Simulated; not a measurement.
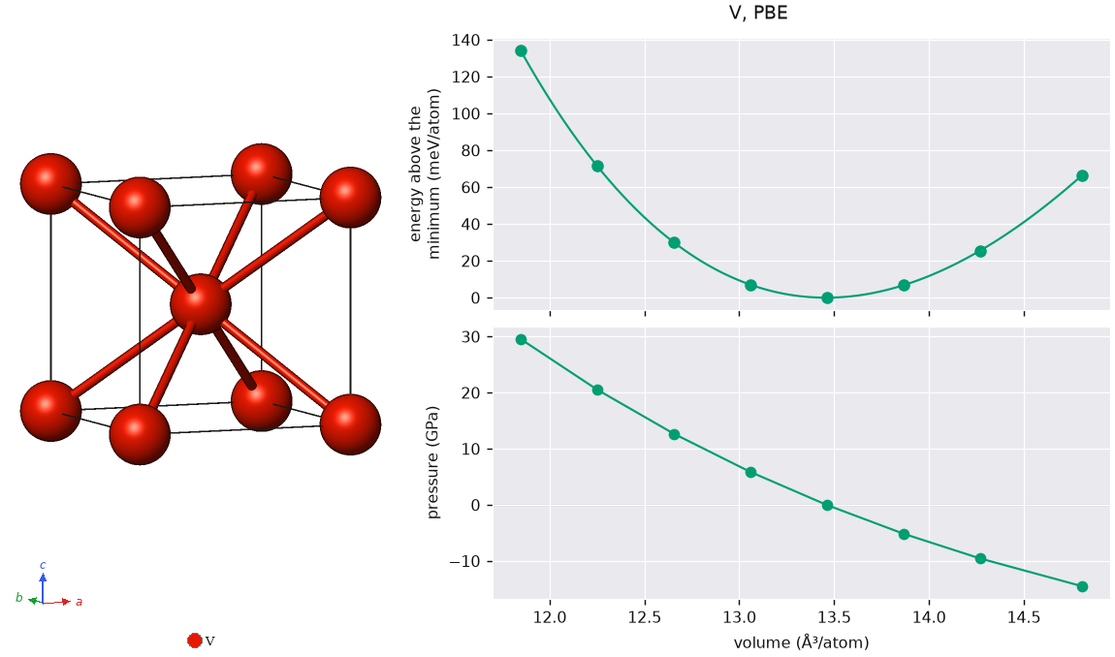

The figure shows the energy above the minimum and pressure against volume for V, space group Im-3m (No. 229). The conventional cell is drawn beside the plot.

Cell as given: a = 2.596 Å, b = 2.596 Å, c = 2.596 Å, α = 109.47°, β = 109.47°, γ = 109.47°; 1 atom.

Computed with an electronic-structure code: third-order Birch-Murnaghan fit to density functional energies at scaled volumes of the given relaxed cell, shape and atoms relaxed at each volume (as far as symmetry leaves them free); energies count from the fitted minimum; plane waves with PAW datasets, Γ-centred k mesh. Level: PBE, no spin polarisation.

wave cutoff 420 eV; k mesh 20×20×20; occupations Gaussian; smearing width 0.1 eV.

> Give the fitted equation-of-state parameters.

A third-order Birch–Murnaghan fit gives V0 = 13.46 Å³/atom, B0 = 183 GPa and B′ = 3.7.

> Read off the course of the pressure.

It falls from 29.57 GPa at volume 11.847 Å³/atom to −14.52 GPa at 14.809 Å³/atom, and changes sign near 13.46 Å³/atom.

The computed values:

```csv
volume (Å³/atom),energy above the minimum (meV/atom),pressure (GPa)
11.847,134.2,29.57
12.251,71.5,20.53
12.655,30.1,12.68
13.059,7.0,5.86
13.463,0.0,-0.04
13.866,6.8,-5.15
14.270,25.6,-9.56
14.809,66.6,-14.52
```

Wall times, where recorded: PBE single point (7 runs), 2.4 to 3.2 s each; PBE cell relaxation, 12 s. They ran on one thread of Arm Neoverse V1. Launch command: `dft run input.yaml --threads 1 --pin off --max-ram 2560MiB --backend cpu --events-out ev --progress --plain --runs-dir out`. This isn't a like-for-like benchmark. The hosts were shared, and the program was a development build.
